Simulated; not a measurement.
AlN

Input file:

```
crystal:
  lattice:
    - [3.2673519336, 0.0, 0.0]
    - [-1.6336759668, 2.8296097776, 0.0]
    - [0.0, 0.0, 4.130967373]
  atoms:
    - { symbol: Al, position: [0.6666666667, 0.3333333333, 0.25] }
    - { symbol: Al, position: [0.3333333333, 0.6666666667, 0.75] }
    - { symbol: "N", position: [0.6666666667, 0.3333333333, 0.75] }
    - { symbol: "N", position: [0.3333333333, 0.6666666667, 0.25] }
hamiltonian:
  xc: r2scan
  pseudopotentials: { kind: paw }
kpoints:
  mp_grid: { grid: [9, 9, 7] }
scf:
  occupations: { method: fermi_dirac, width: 0.05 }
output:
  forces: true
  stress: true
  eigenvalues: true
  write_density: true
  write_potential: true
  elf: true
  volumetric_format: npy
```

Run with:

```sh
dft run input.yaml --threads 2 --pin off --max-ram 5632MiB --backend cpu --events-out ev --progress --plain --runs-dir out
```

Below, planes, directions and counts refer to the conventional cell (a = 3.27 Å, b = 3.27 Å, c = 4.13 Å, α = 90.00°, β = 90.00°, γ = 120.00°).

Space group P6₃/mmc; a cell that goes back to a database of computed crystals (as listed there, or changed since), not necessarily the ambient phase; computed pressure about 4 GPa in this cell.

Method: Kohn-Sham DFT of a periodic cell, r2SCAN, built-in PAW.

Core electrons are frozen (PAW), and the valence fields are smoothed inside the atomic spheres.

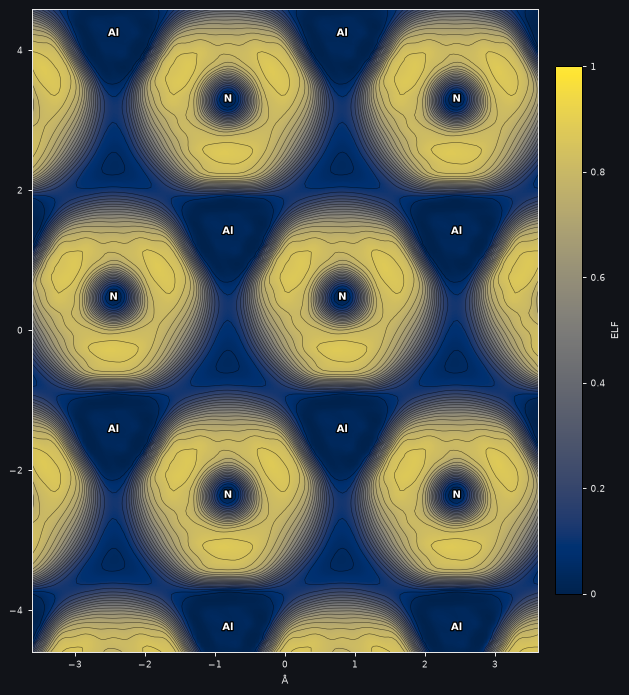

Figure 1. Electron localisation function on the (001) plane of the conventional cell.

What do the fields say about this system?

Answer.
- The section cuts through Al and N sites.
- Al–N (1.89 Å): the ELF peaks at about 0.90 in the valence shell of N, 0.8 Å from its nucleus, and is about 0.85 at the midpoint.

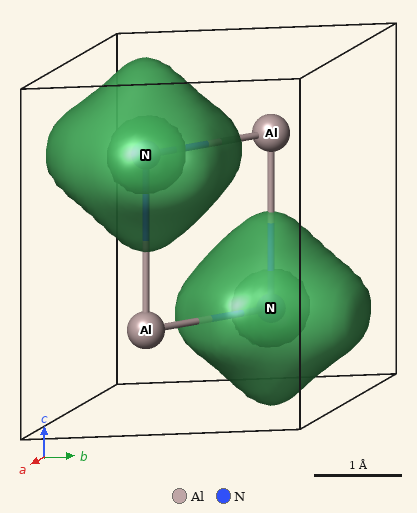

Figure 2. Isosurface of the electron localisation function at 0.7 (green), seen slightly off an axis. Only the valence region is drawn (cores and ρ < 0.01 e/Å³ removed). Sticks mark near contacts.

Where are the electrons localised?

Answer. The ELF exceeds this value in two regions on N in which the atom's valence shell and bonds are merged, counted in one cell of 4 atoms. Any copies at cell faces, edges or corners count once.


 Al–N (2.07 Å): the ELF peaks at about 0.85 in the valence shell of N, 0.8 Å from its nucleus, and is about 0.75 at the midpoint.

Does the calculation give a band gap?

Answer. It is gapped, with a Kohn–Sham gap of 4.1 eV on the k-point mesh, an upper bound to the gap of this method.
